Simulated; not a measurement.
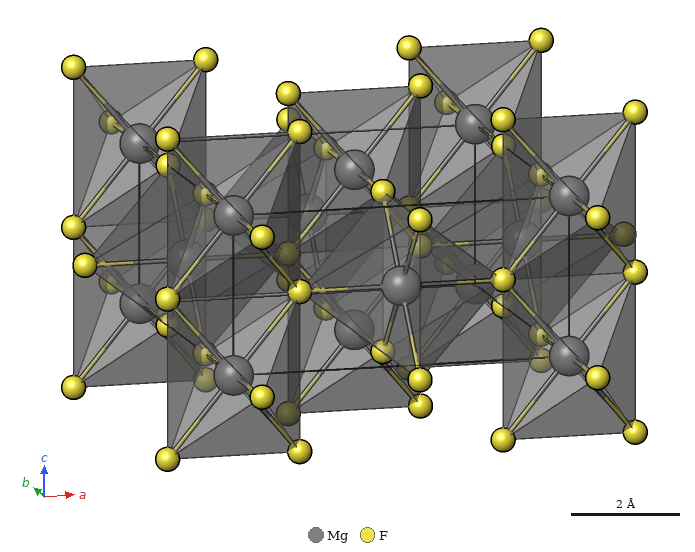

An orthographic polyhedral view of the structure, slightly off an axis. Atoms at the boundary of the conventional unit cell (the box) are drawn once for each face, edge or corner they touch. Some atoms of the next cells are drawn as well.

MgF₂, space group Cmmm (No. 65), a = 6.475 Å, b = 6.598 Å, c = 3.046 Å, α = 90.00°, β = 90.00°, γ = 90.00°. The model was built from a structure as deposited in the Crystallography Open Database. The cell was then strained or its atoms displaced on purpose. An electronic-structure calculation with the program was run on it.

This one geometry was computed with an electronic-structure code (DFT, plane waves, PAW) at three levels of theory: HSE06, r2SCAN and PBE. It was relaxed with r2SCAN and then strained.

Which level gives the highest pressure at this volume, and what does that say about its equilibrium volume?

Answer. Highest: PBE (5.0 GPa), which points to the largest equilibrium volume. Lowest, with the smallest volume: r2SCAN (0.1 GPa). Levels within 0.5 GPa of each other can't be told apart.

How does the band gap change with the level of theory?

Answer. PBE: a gap of 7.16 eV, direct; r2SCAN: a gap of 8.07 eV, direct; HSE06: a gap of 9.47 eV, direct.

Collect the results in a table.

Answer.
| level | cutoff (eV) | k-mesh of the run's cell | gap (eV) | pressure (GPa) |
| --- | --- | --- | --- | --- |
| HSE06 | 420 | 4×4×6 | 9.47 | 1.1 |
| r2SCAN | 500 | 6×6×8 | 8.07 | 0.1 |
| PBE | 420 | 6×6×8 | 7.16 | 5.0 |

Gaps are taken on the k-mesh or band path of each run.

Wall times with 6 atoms in the input: PBE single point, 4.2 s; r2SCAN single point, 11 s; HSE06 single point, 59 s. They ran on 4 threads of Arm Neoverse N1. Launch command: `dft run input.yaml --threads 4 --pin off --max-ram 4608MiB --backend cpu --events-out ev --progress --plain --runs-dir out`. The times give a sense of scale, and aren't a controlled comparison. The hosts were shared, and the program was a development build.
